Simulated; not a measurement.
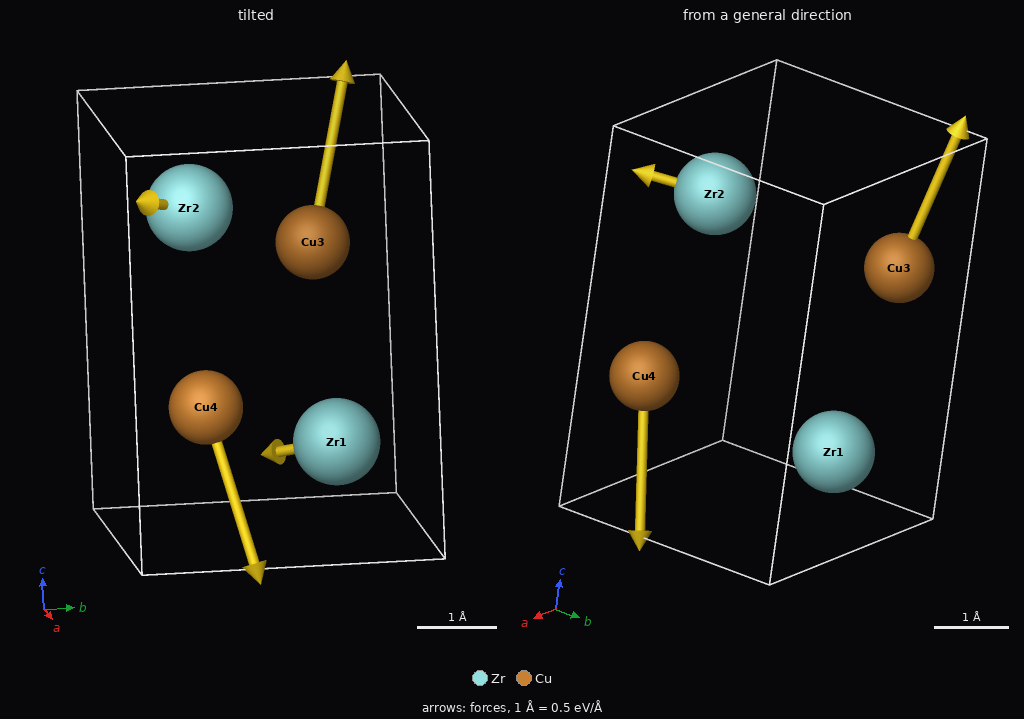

This spheres-only model is shown slightly off an axis and from a general direction. Thin lines show the simulation cell, with boundary atoms drawn in all their periodic places. The arrows are the computed forces on the atoms.

System: ZrCu. Computational set-up: DFT PBE, scalar-relativistic, plane waves, PAW, plane-wave cutoff 420 eV, a 14×10×8 sampling of the Brillouin zone, Gaussian smearing of 0.1 eV, no spin polarisation.

> Do the forces show a relaxed structure?

No. The atoms still feel forces of up to about 0.97 eV/Å, far above a usual threshold of 0.01 to 0.03 eV/Å.

> Where does the largest force act?

Cu3 and Cu4, about 0.97 eV/Å.

> What is the average force on each element?

Mean magnitudes: about Zr 0.33 eV/Å, Cu 0.97 eV/Å.

Origin of the cell: a structure listed in the Materials Project. The cell was then strained or its atoms displaced on purpose. It was run through an electronic-structure code as a DFT input.

Timing: the PBE single point behind this (4 atoms in its input) needed 33 s (wall time) on one thread (processor not recorded). The program was a development build.
